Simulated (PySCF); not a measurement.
## Density-of-states run of Rh (part 1 of 2)

- system: Rh (Fm-3m, 1 atom in the cell)
- method: Kohn-Sham DFT of a periodic cell in Gaussian orbitals, PBE, DZVP-MOLOPT-SR/GTH-PBE (PySCF 2.14.0)

The structure derives from an entry of the Crystallography Open Database. Its volume is 1.25 times that of the source entry. The run did not end well. It belongs to a series of runs on one base structure; here: volume = 1.25.

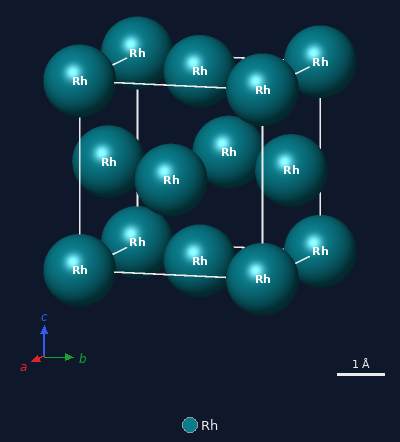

**Figure 1.** The input geometry (spheres-only view of the cell 4 times as large as that of the calculation, set on its symmetry axes, seen slightly off an axis). An atom can appear more than once, as a periodic image.

## Input file
```python
import json
import numpy as np
from pyscf.pbc import gto, scf, dft, df
from pyscf.pbc.tools import pyscf_ase
from ase.spacegroup import crystal

atoms = crystal(['Rh'], [[0.0, 0.0, 0.0]],
                spacegroup=225, setting=1, cellpar=[4.08879388, 4.08879388, 4.08879388, 90.0, 90.0, 90.0], primitive_cell=True)  # Fm-3m: Rh 4a
cell = pyscf_ase.cell_from_ase(atoms)
cell.basis = 'DZVP-MOLOPT-SR-GTH-q17'
cell.pseudo = 'GTH-PBE-q17'
cell.ke_cutoff = 94  # hartree
cell.exp_to_discard = 0.02
cell.precision = 1e-08
cell.space_group_symmetry = True
cell.symmorphic = False
cell.max_memory = 5880  # MB
cell.verbose = 4
cell.build()

res = {}
kpts = cell.make_kpts([6, 6, 6], space_group_symmetry=True, time_reversal_symmetry=True)
cell.space_group_symmetry = False  # the mesh holds the operations; no search on the supercells of the integral code
mf = dft.KRKS(cell, kpts, xc='pbe')
mf = mf.multigrid_numint()
mf = mf.smearing(sigma=0.00183747, method='fermi')  # hartree
mf.conv_tol = 1e-07
mf.max_cycle = 60

atoms.calc = pyscf_ase.PySCF(method=mf)
print('ASE energy = %.8f eV' % atoms.get_potential_energy())
mf = atoms.calc.method_scan
res.update(converged=bool(mf.converged), e_tot=mf.e_tot, nelec=cell.nelectron, nao=cell.nao, mesh=list(map(int, cell.mesh)), a=cell.lattice_vectors().tolist(), coords=cell.atom_coords().tolist(),
           mo_energy=[np.real(x).tolist() for x in mf.mo_energy], mo_occ=[np.real(x).tolist() for x in mf.mo_occ])
res.update(e_free=mf.e_free, e_zero=mf.e_zero)
res.update(kpts=kpts.kpts_scaled_ibz.tolist(), weights=kpts.weights_ibz.tolist())
res['parts'] = {k: float(np.real(v)) for k, v in mf.scf_summary.items() if np.isscalar(v)}
json.dump(res, open('results.json', 'w'))
if not mf.converged:
    raise SystemExit('SCF not converged')

print('levels (eV)')
for i, kp in enumerate(res['kpts'][:40]):
    print('k %7.4f %7.4f %7.4f  ' % tuple(kp), ' '.join('%.3f' % (x * 27.211386) for x in res['mo_energy'][i][:14]))

mf = mf.to_khf()  # unfold to the whole mesh
kpts = mf.kpts
# Mulliken populations
dm, s = np.asarray(mf.make_rdm1()), np.asarray(mf.get_ovlp())
sites = cell.aoslice_by_atom()[:, 2:]
tot = np.einsum('kij,kji->i', dm, s).real / len(kpts)
res['mulliken'] = [cell.atom_charge(i) - tot[a0:a1].sum() for i, (a0, a1) in enumerate(sites)]
print('Mulliken charges', np.round(res['mulliken'], 5))

# density of states, Gaussians of 0.15 eV
e = np.asarray(mf.mo_energy).real.reshape(1, -1) * 27.211386
ef = mf.get_fermi()
ef = np.max(ef) * 27.211386
x = np.arange(-15, 10.01, 0.1) + round(ef, 1)
dos = np.exp(-((x[:, None, None] - e) / 0.15) ** 2 / 2).sum(-1).T / (0.15 * np.sqrt(2 * np.pi) * len(kpts)) * 2
res.update(dos_e=x.tolist(), dos=dos.tolist())
for a, b in zip(x[::5], dos.T[::5]):
    print('%8.2f' % a, ' '.join('%9.4f' % y for y in b))
res['done'] = True
json.dump(res, open('results.json', 'w'))
```

Launched with:
```bash
OMP_NUM_THREADS=4 python -u run.py > log
```

## Log
```
UserWarning: Electron number 17 and spin 0 are not consistent in cell

  warnings.warn('Electron number %d and spin %d are not consistent '
Discarded 0 diffused primitive functions, 0 contracted functions

PySCF version 2.14.0

[INPUT] verbose = 4
[INPUT] num. atoms = 1
[INPUT] num. electrons = 17
[INPUT] charge = 0
[INPUT] spin (= nelec alpha-beta = 2S) = 0
[INPUT] symmetry False subgroup None
[INPUT] Mole.unit = angstrom
[INPUT] Symbol           X                Y                Z      unit          X                Y                Z       unit  Magmom
[INPUT]  1 Rh     0.000000000000   0.000000000000   0.000000000000 AA    0.000000000000   0.000000000000   0.000000000000 Bohr   0.0

nuclear repulsion = -85.7432690733449
number of shells = 4
number of NR pGTOs = 96
number of NR cGTOs = 26
basis = DZVP-MOLOPT-SR-GTH-q17
ecp = {}
lattice vectors  a1 [0.000000000, 3.863350306, 3.863350306]
                 a2 [3.863350306, 0.000000000, 3.863350306]
                 a3 [3.863350306, 3.863350306, 0.000000000]
dimension = 3
low_dim_ft_type = None
Cell volume = 115.325
exp_to_discard = 0.02
rcut = 32.1660158902112 (nimgs = [8 8 8])
precision = 1e-08
pseudo = GTH-PBE-q17
ke_cutoff = 94
    = [25 25 25] mesh (15625 PWs)
[Cell] Point group symbol:  m-3m
time reversal: False
k-points in IBZ                         weights
  0:  0.000000,  0.000000,  0.000000    1/216
  1:  0.500000,  0.500000,  0.000000    3/216
  2:  0.500000,  0.500000,  0.500000    4/216
  3:  0.666667,  0.666667,  0.000000    6/216
  4:  0.666667,  0.666667,  0.333333    12/216
  5:  0.666667,  0.666667,  0.666667    8/216
  6:  0.833333,  0.500000,  0.333333    12/216
  7:  0.833333,  0.500000,  0.500000    24/216
  8:  0.833333,  0.666667,  0.333333    24/216
  9:  0.833333,  0.666667,  0.500000    24/216
 10:  0.833333,  0.833333, -0.000000    6/216
 11:  0.833333,  0.833333,  0.166667    24/216
 12:  0.833333,  0.833333,  0.333333    24/216
 13:  0.833333,  0.833333,  0.500000    24/216
 14:  0.833333,  0.833333,  0.666667    12/216
 15:  0.833333,  0.833333,  0.833333    8/216
Create scanner for <class 'pyscf.pbc.scf.smearing.SmearingKsymAdaptedKRKS'>
Set new lattice vectors
[[0.         2.04439694 2.04439694]
 [2.04439694 0.         2.04439694]
 [2.04439694 2.04439694 0.        ]]
New geometry
   1 Rh     0.000000000000   0.000000000000   0.000000000000 AA    0.000000000000   0.000000000000   0.000000000000 Bohr
Discarded 0 diffused primitive functions, 0 contracted functions
time reversal: False
k-points in IBZ                         weights
  0:  0.000000,  0.000000,  0.000000    1/216
  1:  0.000000,  0.000000,  0.166667    1/216
  2:  0.000000,  0.000000,  0.333333    1/216
  3:  0.000000,  0.000000,  0.500000    1/216
  4:  0.000000,  0.000000,  0.666667    1/216
  5:  0.000000,  0.000000,  0.833333    1/216
  6: -0.000000,  0.166667,  0.000000    1/216
  7:  0.000000,  0.166667,  0.166667    1/216
  8:  0.000000,  0.166667,  0.333333    1/216
  9:  0.000000,  0.166667,  0.500000    1/216
 10:  0.000000,  0.166667,  0.666667    1/216
 11:  0.000000,  0.166667,  0.833333    1/216
 12: -0.000000,  0.333333,  0.000000    1/216
 13: -0.000000,  0.333333,  0.166667    1/216
 14:  0.000000,  0.333333,  0.333333    1/216
 15:  0.000000,  0.333333,  0.500000    1/216
 16:  0.000000,  0.333333,  0.666667    1/216
 17:  0.000000,  0.333333,  0.833333    1/216
 18: -0.000000,  0.500000,  0.000000    1/216
 19: -0.000000,  0.500000,  0.166667    1/216
 20: -0.000000,  0.500000,  0.333333    1/216
 21:  0.000000,  0.500000,  0.500000    1/216
 22:  0.000000,  0.500000,  0.666667    1/216
 23:  0.000000,  0.500000,  0.833333    1/216
 24: -0.000000,  0.666667,  0.000000    1/216
 25: -0.000000,  0.666667,  0.166667    1/216
 26: -0.000000,  0.666667,  0.333333    1/216
 27: -0.000000,  0.666667,  0.500000    1/216
 28:  0.000000,  0.666667,  0.666667    1/216
 29:  0.000000,  0.666667,  0.833333    1/216
 30: -0.000000,  0.833333,  0.000000    1/216
 31: -0.000000,  0.833333,  0.166667    1/216
 32: -0.000000,  0.833333,  0.333333    1/216
 33: -0.000000,  0.833333,  0.500000    1/216
 34: -0.000000,  0.833333,  0.666667    1/216
 35: -0.000000,  0.833333,  0.833333    1/216
 36:  0.166667, -0.000000, -0.000000    1/216
 37:  0.166667,  0.000000,  0.166667    1/216
 38:  0.166667,  0.000000,  0.333333    1/216
 39:  0.166667,  0.000000,  0.500000    1/216
 40:  0.166667,  0.000000,  0.666667    1/216
 41:  0.166667,  0.000000,  0.833333    1/216
 42:  0.166667,  0.166667,  0.000000    1/216
 43:  0.166667,  0.166667,  0.166667    1/216
 44:  0.166667,  0.166667,  0.333333    1/216
 45:  0.166667,  0.166667,  0.500000    1/216
 46:  0.166667,  0.166667,  0.666667    1/216
 47:  0.166667,  0.166667,  0.833333    1/216
 48:  0.166667,  0.333333,  0.000000    1/216
 49:  0.166667,  0.333333,  0.166667    1/216
 50:  0.166667,  0.333333,  0.333333    1/216
 51:  0.166667,  0.333333,  0.500000    1/216
 52:  0.166667,  0.333333,  0.666667    1/216
 53:  0.166667,  0.333333,  0.833333    1/216
 54:  0.166667,  0.500000,  0.000000    1/216
 55:  0.166667,  0.500000,  0.166667    1/216
 56:  0.166667,  0.500000,  0.333333    1/216
 57:  0.166667,  0.500000,  0.500000    1/216
 58:  0.166667,  0.500000,  0.666667    1/216
 59:  0.166667,  0.500000,  0.833333    1/216
 60:  0.166667,  0.666667,  0.000000    1/216
 61:  0.166667,  0.666667,  0.166667    1/216
 62:  0.166667,  0.666667,  0.333333    1/216
 63:  0.166667,  0.666667,  0.500000    1/216
 64:  0.166667,  0.666667,  0.666667    1/216
 65:  0.166667,  0.666667,  0.833333    1/216
 66:  0.166667,  0.833333,  0.000000    1/216
 67:  0.166667,  0.833333,  0.166667    1/216
 68:  0.166667,  0.833333,  0.333333    1/216
 69:  0.166667,  0.833333,  0.500000    1/216
 70:  0.166667,  0.833333,  0.666667    1/216
 71:  0.166667,  0.833333,  0.833333    1/216
 72:  0.333333, -0.000000, -0.000000    1/216
 73:  0.333333, -0.000000,  0.166667    1/216
 74:  0.333333,  0.000000,  0.333333    1/216
 75:  0.333333,  0.000000,  0.500000    1/216
 76:  0.333333,  0.000000,  0.666667    1/216
 77:  0.333333,  0.000000,  0.833333    1/216
 78:  0.333333,  0.166667, -0.000000    1/216
 79:  0.333333,  0.166667,  0.166667    1/216
 80:  0.333333,  0.166667,  0.333333    1/216
 81:  0.333333,  0.166667,  0.500000    1/216
 82:  0.333333,  0.166667,  0.666667    1/216
 83:  0.333333,  0.166667,  0.833333    1/216
 84:  0.333333,  0.333333,  0.000000    1/216
 85:  0.333333,  0.333333,  0.166667    1/216
 86:  0.333333,  0.333333,  0.333333    1/216
 87:  0.333333,  0.333333,  0.500000    1/216
 88:  0.333333,  0.333333,  0.666667    1/216
 89:  0.333333,  0.333333,  0.833333    1/216
 90:  0.333333,  0.500000,  0.000000    1/216
 91:  0.333333,  0.500000,  0.166667    1/216
 92:  0.333333,  0.500000,  0.333333    1/216
 93:  0.333333,  0.500000,  0.500000    1/216
 94:  0.333333,  0.500000,  0.666667    1/216
 95:  0.333333,  0.500000,  0.833333    1/216
 96:  0.333333,  0.666667,  0.000000    1/216
 97:  0.333333,  0.666667,  0.166667    1/216
 98:  0.333333,  0.666667,  0.333333    1/216
 99:  0.333333,  0.666667,  0.500000    1/216
100:  0.333333,  0.666667,  0.666667    1/216
101:  0.333333,  0.666667,  0.833333    1/216
102:  0.333333,  0.833333,  0.000000    1/216
103:  0.333333,  0.833333,  0.166667    1/216
104:  0.333333,  0.833333,  0.333333    1/216
105:  0.333333,  0.833333,  0.500000    1/216
106:  0.333333,  0.833333,  0.666667    1/216
107:  0.333333,  0.833333,  0.833333    1/216
108:  0.500000, -0.000000, -0.000000    1/216
109:  0.500000, -0.000000,  0.166667    1/216
110:  0.500000, -0.000000,  0.333333    1/216
111:  0.500000,  0.000000,  0.500000    1/216
112:  0.500000,  0.000000,  0.666667    1/216
113:  0.500000,  0.000000,  0.833333    1/216
114:  0.500000,  0.166667, -0.000000    1/216
115:  0.500000,  0.166667,  0.166667    1/216
116:  0.500000,  0.166667,  0.333333    1/216
117:  0.500000,  0.166667,  0.500000    1/216
118:  0.500000,  0.166667,  0.666667    1/216
119:  0.500000,  0.166667,  0.833333    1/216
120:  0.500000,  0.333333, -0.000000    1/216
121:  0.500000,  0.333333,  0.166667    1/216
122:  0.500000,  0.333333,  0.333333    1/216
123:  0.500000,  0.333333,  0.500000    1/216
124:  0.500000,  0.333333,  0.666667    1/216
125:  0.500000,  0.333333,  0.833333    1/216
126:  0.500000,  0.500000,  0.000000    1/216
127:  0.500000,  0.500000,  0.166667    1/216
128:  0.500000,  0.500000,  0.333333    1/216
129:  0.500000,  0.500000,  0.500000    1/216
130:  0.500000,  0.500000,  0.666667    1/216
131:  0.500000,  0.500000,  0.833333    1/216
132:  0.500000,  0.666667,  0.000000    1/216
133:  0.500000,  0.666667,  0.166667    1/216
134:  0.500000,  0.666667,  0.333333    1/216
135:  0.500000,  0.666667,  0.500000    1/216
136:  0.500000,  0.666667,  0.666667    1/216
137:  0.500000,  0.666667,  0.833333    1/216
138:  0.500000,  0.833333,  0.000000    1/216
139:  0.500000,  0.833333,  0.166667    1/216
140:  0.500000,  0.833333,  0.333333    1/216
141:  0.500000,  0.833333,  0.500000    1/216
142:  0.500000,  0.833333,  0.666667    1/216
143:  0.500000,  0.833333,  0.833333    1/216
144:  0.666667, -0.000000, -0.000000    1/216
145:  0.666667, -0.000000,  0.166667    1/216
146:  0.666667, -0.000000,  0.333333    1/216
147:  0.666667, -0.000000,  0.500000    1/216
148:  0.666667,  0.000000,  0.666667    1/216
149:  0.666667,  0.000000,  0.833333    1/216
150:  0.666667,  0.166667, -0.000000    1/216
151:  0.666667,  0.166667,  0.166667    1/216
152:  0.666667,  0.166667,  0.333333    1/216
153:  0.666667,  0.166667,  0.500000    1/216
154:  0.666667,  0.166667,  0.666667    1/216
155:  0.666667,  0.166667,  0.833333    1/216
156:  0.666667,  0.333333, -0.000000    1/216
157:  0.666667,  0.333333,  0.166667    1/216
158:  0.666667,  0.333333,  0.333333    1/216
159:  0.666667,  0.333333,  0.500000    1/216
160:  0.666667,  0.333333,  0.666667    1/216
161:  0.666667,  0.333333,  0.833333    1/216
162:  0.666667,  0.500000, -0.000000    1/216
163:  0.666667,  0.500000,  0.166667    1/216
164:  0.666667,  0.500000,  0.333333    1/216
165:  0.666667,  0.500000,  0.500000    1/216
166:  0.666667,  0.500000,  0.666667    1/216
167:  0.666667,  0.500000,  0.833333    1/216
168:  0.666667,  0.666667,  0.000000    1/216
169:  0.666667,  0.666667,  0.166667    1/216
170:  0.666667,  0.666667,  0.333333    1/216
171:  0.666667,  0.666667,  0.500000    1/216
172:  0.666667,  0.666667,  0.666667    1/216
173:  0.666667,  0.666667,  0.833333    1/216
174:  0.666667,  0.833333,  0.000000    1/216
175:  0.666667,  0.833333,  0.166667    1/216
176:  0.666667,  0.833333,  0.333333    1/216
177:  0.666667,  0.833333,  0.500000    1/216
178:  0.666667,  0.833333,  0.666667    1/216
179:  0.666667,  0.833333,  0.833333    1/216
180:  0.833333, -0.000000, -0.000000    1/216
181:  0.833333, -0.000000,  0.166667    1/216
182:  0.833333, -0.000000,  0.333333    1/216
183:  0.833333, -0.000000,  0.500000    1/216
184:  0.833333, -0.000000,  0.666667    1/216
185:  0.833333, -0.000000,  0.833333    1/216
186:  0.833333,  0.166667, -0.000000    1/216
187:  0.833333,  0.166667,  0.166667    1/216
188:  0.833333,  0.166667,  0.333333    1/216
189:  0.833333,  0.166667,  0.500000    1/216
190:  0.833333,  0.166667,  0.666667    1/216
191:  0.833333,  0.166667,  0.833333    1/216
192:  0.833333,  0.333333, -0.000000    1/216
193:  0.833333,  0.333333,  0.166667    1/216
```
